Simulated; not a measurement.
## From CoSi$_{2}$ to Co$_{3}$RhSi$_{8}$

System: CoSi$_{2}$ (Fm-3m, 12 atoms in the cell).
Method of run A: DFT PBEsol, scalar-relativistic, plane waves, PAW, spin-polarised.
System of run B: Co$_{3}$RhSi$_{8}$ (12 atoms in the cell).

On run A: The structure derives from an entry of the Crystallography Open Database. On run B: The structure derives from an entry of the Crystallography Open Database. It belongs to a series of runs on one base structure; here: 1 of 4 Co sites taken by Rh, cell and atoms relaxed. Text and figures count atoms from 1; the logs count them from 0 in places.

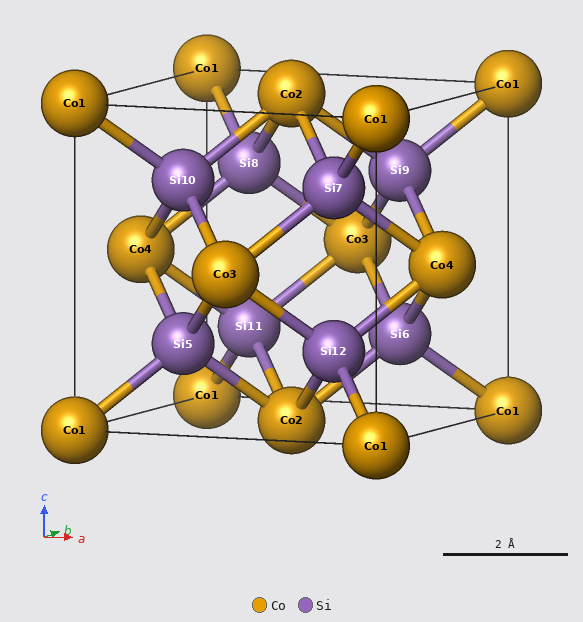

**Figure 1.** The input geometry (ball-and-stick view of the cell of the calculation, seen slightly off an axis; atoms are numbered from 1 in the order of the input). An atom can appear more than once, as a periodic image.

The input, run A:
```yaml
crystal:
  lattice:
    - [5.3125079209, 0.0, 0.0]
    - [0.0, -5.3125079209, 0.0]
    - [0.0, 0.0, -5.3125079209]
  atoms:
    - { symbol: Co, position: [0.0, 0.0, 0.0], spin: 3.0 }
    - { symbol: Co, position: [0.5, 0.5, 0.0], spin: 3.0 }
    - { symbol: Co, position: [0.5, 0.0, 0.5], spin: 3.0 }
    - { symbol: Co, position: [0.0, 0.5, 0.5], spin: 3.0 }
    - { symbol: Si, position: [0.25, 0.25, 0.25] }
    - { symbol: Si, position: [0.75, 0.75, 0.25] }
    - { symbol: Si, position: [0.75, 0.25, 0.75] }
    - { symbol: Si, position: [0.25, 0.75, 0.75] }
    - { symbol: Si, position: [0.75, 0.75, 0.75] }
    - { symbol: Si, position: [0.25, 0.25, 0.75] }
    - { symbol: Si, position: [0.25, 0.75, 0.25] }
    - { symbol: Si, position: [0.75, 0.25, 0.25] }
basis:
  ecutwfc: 420
kpoints:
  mp_grid: { grid: [8, 8, 8] }
hamiltonian:
  xc: pbesol
scf:
  occupations: { method: gaussian, width: 0.1 }
output:
  forces: true
  stress: true
  eigenvalues: true
  populations: true
magnetization:
  spin_polarized: true
relax:
  adjacent_minimum: "off"
  f_tol: 0.015
  max_steps: 60
  cell: { stress_tol: 0.15 }
```

Launched with:
```bash
dft run input.yaml --threads 2 --pin off --max-ram 5120MiB --backend cpu --events-out ev --progress --plain --runs-dir out
```

Hardware: 2 threads of Intel Xeon (Granite Rapids), 32 GiB of memory available, shared host.

Output, shortened to warnings, some set-up lines, iterations and results (run A):
```
WARN: the starting moments were not kept: the SCF closed with an absolute magnetisation of 2.7e-6 μB, where they sum to 12 μB in size (4 sites). That is at most 0.1 of that sum. Measured as dr2_m measures the in/out step, that magnetisation stands 1.9e-12 eV from none, at or under the dr2_threshold of 1.0e-7 eV: it is no larger than a step whose dr2_m would equal this threshold. The system may …
Basis set: ecut = 420 eV, 2945 PW (Γ), exchange–correlation on 72×72×72 points (8 copies of the dense FFT grid, shifted against one another)
Symmetry: 192 space group operations
k-points: 35 of 512
Initial density: superposition of atomic densities (chi_scale 0.1, normalization cell)
[...]
SCF iter   1: F=—  HF=-25335.713386 eV  |F-HF|=—  |Δ(HF+E_count)|=         —  Δρ=1.32e-1 (↑1.32e-1 ↓6.10e-2)  dr2=7.64e0  dr2_m=1.15e1  M=4.642 μB ∫|m|=7.997 μB  β_m=0.30  …
SCF iter   2: F=—  HF=-25335.392513 eV  |F-HF|=—  |Δ(HF+E_count)|=   3.21e-1  Δρ=9.32e-2 (↑7.82e-2 ↓9.32e-2)  dr2=3.10e0  dr2_m=9.61e0  M=3.824 μB ∫|m|=6.802 μB  β_m=0.65  …
SCF iter   3: F=—  HF=-25344.839029 eV  |F-HF|=—  |Δ(HF+E_count)|=    9.45e0  Δρ=8.37e-2 (↑5.53e-2 ↓8.37e-2)  dr2=3.39e0  dr2_m=6.41e0  M=2.354 μB ∫|m|=4.674 μB  β_m=0.24  …
SCF iter   4: F=—  HF=-25349.303670 eV  |F-HF|=—  |Δ(HF+E_count)|=    4.46e0  Δρ=4.56e-2 (↑4.56e-2 ↓4.46e-2)  dr2=8.15e-1  dr2_m=2.67e0  M=1.457 μB ∫|m|=2.896 μB  β_m=0.62  …
SCF iter   5: F=—  HF=-25349.685165 eV  |F-HF|=—  |Δ(HF+E_count)|=   3.81e-1  Δρ=2.55e-2 (↑1.80e-2 ↓2.55e-2)  dr2=1.82e0  dr2_m=3.19e-2  M=-0.182 μB ∫|m|=0.384 μB  β_m=0.81  …
[... 14 lines ...]
SCF iter   2: F=—  HF=-25350.906894 eV  |F-HF|=—  |Δ(HF+E_count)|=   2.19e-6  Δρ=8.05e-7 (↑7.18e-7 ↓8.05e-7)  dr2=1.72e-9  dr2_m=2.71e-12  M=-0.000 μB ∫|m|=0.000 μB  β_m=0.30 …
SCF iter   3: F=—  HF=-25350.906894 eV  |F-HF|=—  |Δ(HF+E_count)|=  4.29e-10  Δρ=2.02e-7 (↑1.10e-7 ↓2.02e-7)  dr2=9.04e-11  dr2_m=3.63e-12  M=-0.000 μB ∫|m|=0.000 μB  …
SCF iter   4: F=-25350.906894 eV  HF=-25350.906894 eV  |F-HF|=3.64e-12  |Δ(HF+E_count)|=  3.64e-12  Δρ=6.17e-8 (↑6.17e-8 ↓4.43e-8)  dr2=1.46e-11  dr2_m=5.21e-13  M=-0.000 μB …
SCF 2 converged in 4 iterations: F = -25350.906894 eV  dr2 = 1.46e-11
relax step   2: F+E_penalty+E_count = -25350.90689377 eV  Δ(F+E_penalty+E_count) = -5.748e-10 eV  max|allowed force component| = 4.048e-18 eV/Å  Δτ_max = 0.0000 Å  P = -0.079 …
basis re-selected at this cell: Δ(F+E_penalty+E_count) = -5.748e-10 eV, ΔP = -0.000 GPa vs the last step (what re-selecting the basis moved, of the pressure what is left beyond the Pulay correction that the steps carried, after the strain that the cell walked since its last selection, with what the …
SCF converged after 4 iterations
Magnetization: -0.0000 μB (50.0000 up, 50.0000 down)
Absolute magnetization: 0.0000 μB (∫|ρ↑−ρ↓|, with the PAW one-centre terms)
Spin contamination: 0.0000 ħ² per cell (⟨S²⟩ above its minimum at these occupations)
Per-site moments (μB) at R_I (Å): [(-1.1366046801556472e-7, 0.9489081560692492), (-1.136604683039193e-7, 0.9489081560692492), (-1.1366046793368429e-7, 0.9489081560692492), (-1.1366046825041602e-7, 0.9489081560692492), (1.8278930551749753e-8, 0.9489081560692492), (1.827893053280513e-8, …
Free energy (F): -25350.906894 eV
Harris-Foulkes:  -25350.906894 eV  (|F-HF|=3.64e-12)
Internal energy: -25350.894275 eV  (E = F + TS)
E sigma→0 (E₀):  -25350.900584 eV
Entropy (-TS):   -0.012619 eV (-1.052 meV/atom)
Fermi energy:    13.165221 eV
--- Per-component energies (eV) ---
  E_band       = -1107.648100
  E_kinetic    = 2198.980680
  E_local      = -16278.813940  (includes V_loc(G=0)·N_el)
  E_nonlocal   = 2015.086097
  E_hartree    = 7081.698273
  E_xc         = -1091.428795
  E_vxc        = -1223.695298  (∫ρ·V_xc dr)
  E_paw        = -9927.553991  (= ΣΔE_a)
  E_vpaw       = -1982.602669  (= ΣTr[D̂ρ^β])
  E_aug_tail   = 0.000296  (compensation charges beyond the density's cutoff)
  E_ewald      = -9349.869058
  E_core_change = 1.006162  (= ΣΔE_core)
  E_smearing   = -0.012619  (= −TS)
  E_closure    = 0.000000  (closes the sum)
  Σ components = -25350.906894   (vs F -25350.906894, Δ=0.00e0)
--- Forces (eV/Å), atoms counted from 1 ---
  atom   1  Co     0.00000000     0.00000000     0.00000000
  atom   2  Co    -0.00000000     0.00000000    -0.00000000
  atom   3  Co    -0.00000000    -0.00000000    -0.00000000
  atom   4  Co     0.00000000     0.00000000    -0.00000000
[...]
```

The input of run B differs as follows (lines with − go, lines with + come):
```diff
-    - [5.3125079209, 0.0, 0.0]
-    - [0.0, -5.3125079209, 0.0]
-    - [0.0, 0.0, -5.3125079209]
+    - [5.3929787604, 0.0, 0.0]
+    - [0.0, -5.3929787604, 0.0]
+    - [0.0, 0.0, -5.3929787604]
-    - { symbol: Co, position: [0.0, 0.0, 0.0], spin: 3.0 }
+    - { symbol: Rh, position: [0.0, 0.0, 0.0] }
```

How does run B compare with run A?

The total energies belong to different systems, so their difference says nothing on which is more stable or more accurate. The volume per atom goes from 12.49 to 13.05 Å³. The SCF takes 50 iterations over all geometry steps against 20. On the same kind of shared host run B took about 3 times as long.

Output, shortened to warnings, some set-up lines, iterations and results (run B):
```
WARN: the starting moments were not kept: the SCF closed with an absolute magnetisation of 2.0e-6 μB, where they sum to 9 μB in size (3 sites). That is at most 0.1 of that sum. Measured as dr2_m measures the in/out step, that magnetisation stands 8.9e-13 eV from none, at or under the dr2_threshold of 1.0e-7 eV: it is no larger than a step whose dr2_m would equal this threshold. The system may …
Basis set: ecut = 420 eV, 3071 PW (Γ), exchange–correlation on 80×80×80 points (8 copies of the dense FFT grid, shifted against one another)
Symmetry: 48 space group operations
k-points: 35 of 512
Initial density: superposition of atomic densities (chi_scale 0.1, normalization cell)
[...]
SCF iter   1: F=—  HF=-26586.832433 eV  |F-HF|=—  |Δ(HF+E_count)|=         —  Δρ=1.05e-1 (↑1.05e-1 ↓5.09e-2)  dr2=8.53e0  dr2_m=7.04e0  M=3.691 μB ∫|m|=6.613 μB  β_m=0.30  …
SCF iter   2: F=—  HF=-26585.958755 eV  |F-HF|=—  |Δ(HF+E_count)|=   8.74e-1  Δρ=7.58e-2 (↑6.27e-2 ↓7.58e-2)  dr2=3.53e0  dr2_m=6.32e0  M=2.891 μB ∫|m|=5.772 μB  β_m=0.63  …
SCF iter   3: F=—  HF=-26591.993997 eV  |F-HF|=—  |Δ(HF+E_count)|=    6.04e0  Δρ=6.55e-2 (↑4.49e-2 ↓6.55e-2)  dr2=2.80e0  dr2_m=4.16e0  M=2.110 μB ∫|m|=4.273 μB  β_m=0.27  …
SCF iter   4: F=—  HF=-26594.542963 eV  |F-HF|=—  |Δ(HF+E_count)|=    2.55e0  Δρ=4.58e-2 (↑3.53e-2 ↓4.58e-2)  dr2=1.77e0  dr2_m=2.21e0  M=1.438 μB ∫|m|=3.033 μB  β_m=0.41  …
SCF iter   5: F=—  HF=-26595.442786 eV  |F-HF|=—  |Δ(HF+E_count)|=   9.00e-1  Δρ=2.71e-2 (↑2.71e-2 ↓5.34e-3)  dr2=6.13e-1  dr2_m=2.29e-1  M=0.102 μB ∫|m|=0.722 μB  β_m=0.59  …
[... 50 lines ...]
SCF iter   6: F=—  HF=-26596.536101 eV  |F-HF|=—  |Δ(HF+E_count)|=   3.88e-9  Δρ=3.81e-7 (↑3.81e-7 ↓3.76e-7)  dr2=4.62e-10  dr2_m=8.29e-15  M=-0.000 μB ∫|m|=0.000 μB  …
SCF iter   7: F=—  HF=-26596.536101 eV  |F-HF|=—  |Δ(HF+E_count)|=  3.35e-10  Δρ=5.43e-7 (↑5.43e-7 ↓5.43e-7)  dr2=1.42e-9  dr2_m=1.55e-16  M=-0.000 μB ∫|m|=0.000 μB  β_m=0.96 …
SCF iter   8: F=-26596.536101 eV  HF=-26596.536101 eV  |F-HF|=3.64e-11  |Δ(HF+E_count)|=  1.09e-10  Δρ=8.26e-8 (↑8.26e-8 ↓8.26e-8)  dr2=3.35e-11  dr2_m=2.00e-18  M=-0.000 μB …
SCF 5 converged in 8 iterations: F = -26596.536101 eV  dr2 = 3.35e-11
relax step   5: F+E_penalty+E_count = -26596.53610050 eV  Δ(F+E_penalty+E_count) = +9.722e-5 eV  max|allowed force component| = 1.062e-3 eV/Å  Δτ_max = 0.0000 Å  P = +0.005 …
basis re-selected at this cell: Δ(F+E_penalty+E_count) = +9.722e-5 eV, ΔP = -0.003 GPa vs the last step (what re-selecting the basis moved, of the pressure what is left beyond the Pulay correction that the steps carried, after the strain that the cell walked since its last selection, with what the …
SCF converged after 8 iterations
Magnetization: -0.0000 μB (50.0000 up, 50.0000 down)
Absolute magnetization: 0.0000 μB (∫|ρ↑−ρ↓|, with the PAW one-centre terms)
Spin contamination: 0.0000 ħ² per cell (⟨S²⟩ above its minimum at these occupations)
Per-site moments (μB) at R_I (Å): [(-3.8813833565025267e-10, 0.9942791644211162), (1.5369076870458533e-10, 0.9528001455781225), (1.5369047145117515e-10, 0.9528001455781225), (1.5369067455931898e-10, 0.9528001455781225), (-5.787765527400356e-12, 0.9528001455781229), (-5.787635460117439e-12, …
Free energy (F): -26596.536101 eV
Harris-Foulkes:  -26596.536101 eV  (|F-HF|=3.64e-11)
Internal energy: -26596.520456 eV  (E = F + TS)
E sigma→0 (E₀):  -26596.528278 eV
Entropy (-TS):   -0.015645 eV (-1.304 meV/atom)
Fermi energy:    13.372668 eV
--- Per-component energies (eV) ---
  E_band       = -1008.216668
  E_kinetic    = 2311.162127
  E_local      = -14814.659362  (includes V_loc(G=0)·N_el)
  E_nonlocal   = 1914.757217
  E_hartree    = 6318.334850
  E_xc         = -1152.197037
  E_vxc        = -1294.418399  (∫ρ·V_xc dr)
  E_paw        = -11966.276198  (= ΣΔE_a)
  E_vpaw       = -1761.728141  (= ΣTr[D̂ρ^β])
  E_aug_tail   = 0.001023  (compensation charges beyond the density's cutoff)
  E_ewald      = -9208.737019
  E_core_change = 1.093943  (= ΣΔE_core)
  E_smearing   = -0.015645  (= −TS)
  E_closure    = 0.000000  (closes the sum)
  Σ components = -26596.536101   (vs F -26596.536101, Δ=0.00e0)
--- Forces (eV/Å), atoms counted from 1 ---
  atom   1  Rh    -0.00000000     0.00000000    -0.00000000
  atom   2  Co     0.00000000     0.00000000     0.00000000
  atom   3  Co    -0.00000000     0.00000000    -0.00000000
  atom   4  Co     0.00000000    -0.00000000     0.00000000
[...]
```

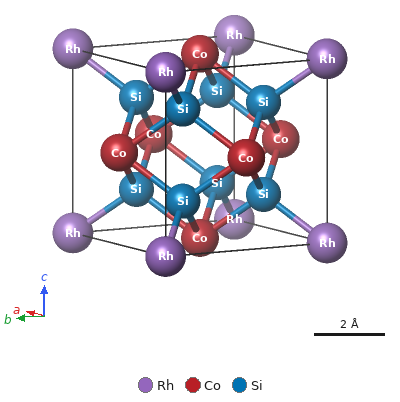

**Figure 2.** The input structure of run B (ball-and-stick view of the cell of the calculation, seen at an oblique angle). An atom can appear more than once, as a periodic image.

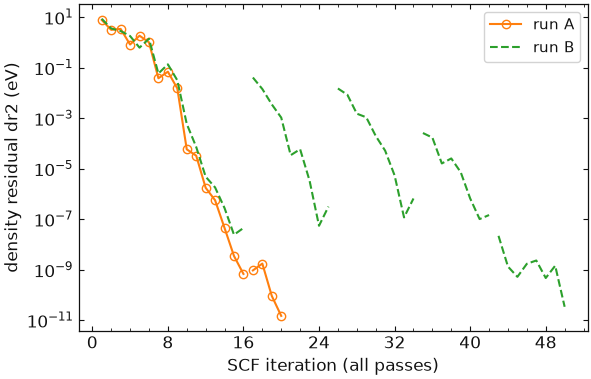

**Figure 3.** Convergence of the two runs: density residual dr2 against the SCF iteration. A break in a curve parts two SCF passes. Run A takes 20 iterations in all, and run B takes 50.

The two runs side by side:

| quantity | run A | run B |
| --- | --- | --- |
| outcome | converged | converged |
| free energy per atom (eV) | −2112.5756 | −2216.3780 |
| energy per atom, smearing taken to zero (eV) | −2112.5750 | −2216.3774 |
| gap on the mesh (eV) | 0.00 | 0.00 |
| net moment of the cell (μB) | 0.00 | 0.00 |
| absolute moment of the cell (μB) | 0.00 | 0.00 |
| pressure (GPa) | −0.08 | 0.01 |
| volume per atom (Å³) | 12.49 | 13.05 |
| largest force (eV/Å) | 0.000 | 0.002 |
| SCF iterations | 20 | 50 |
| irreducible k-points | 35 | 35 |
| wall time (shared host) | 34 s | 1.7 min |

For both runs: Warnings: some starting moments were not kept.
